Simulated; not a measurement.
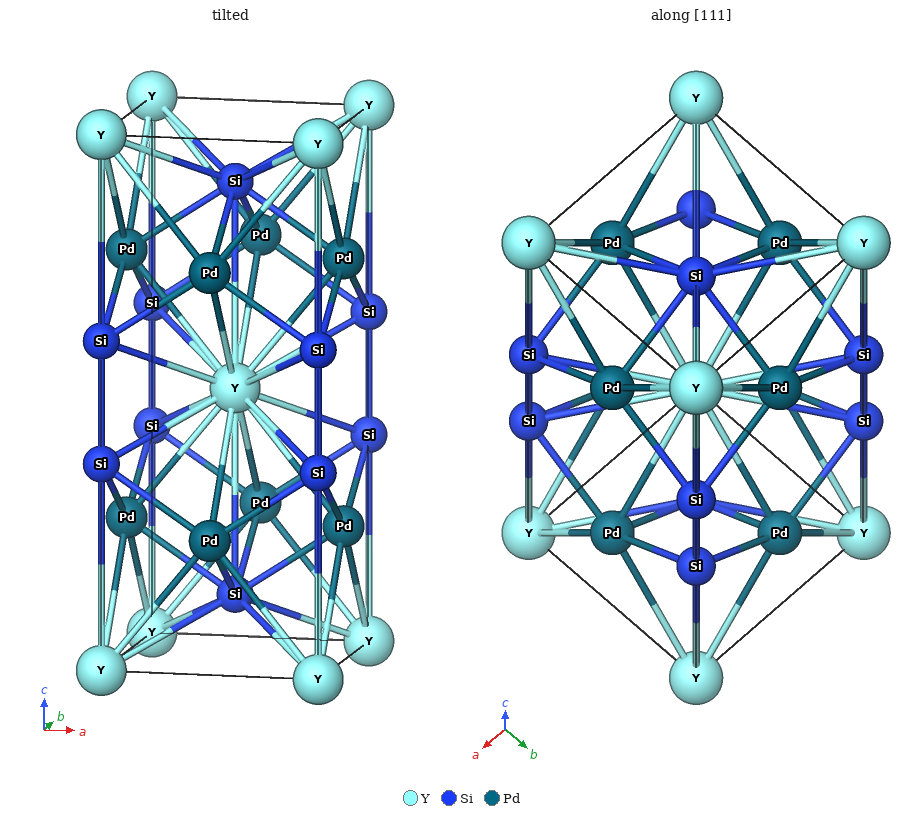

Shown here is a ball-and-stick view of the crystal, taken slightly off an axis and along [111]. The outline marks the conventional unit cell.

Describe this structure.

- Formula: YSi2Pd2.
- The structure has I4/mmm (No. 139) symmetry and a body-centred tetragonal lattice.
- Among the common structure types it is ThCr₂Si₂ type.
- Content of the cell: 2 Y, 4 Si, 4 Pd (Z = 2).
- About every Y there are ten Si and eight Pd. The neighbours of Si are five Y, four Pd and one Si. Not all metal-metal contacts are counted.
- The bonds build a three-dimensional framework.

Its origin is a structure as deposited in the Crystallography Open Database. It was relaxed at fixed volume with DFT PBE, scalar-relativistic, plane waves, PAW.

At this level of theory the cell isn't at rest (compressed, at 9 GPa), so its distances can differ from those at equilibrium, the more so the softer the solid.

Cost: the PBE fixed-volume relaxation behind this (5 atoms in its input) needed 86 s of wall time on one thread of Arm Neoverse V2, with a peak memory of 0.62 GiB. The host was shared with other jobs. The program was a development build.
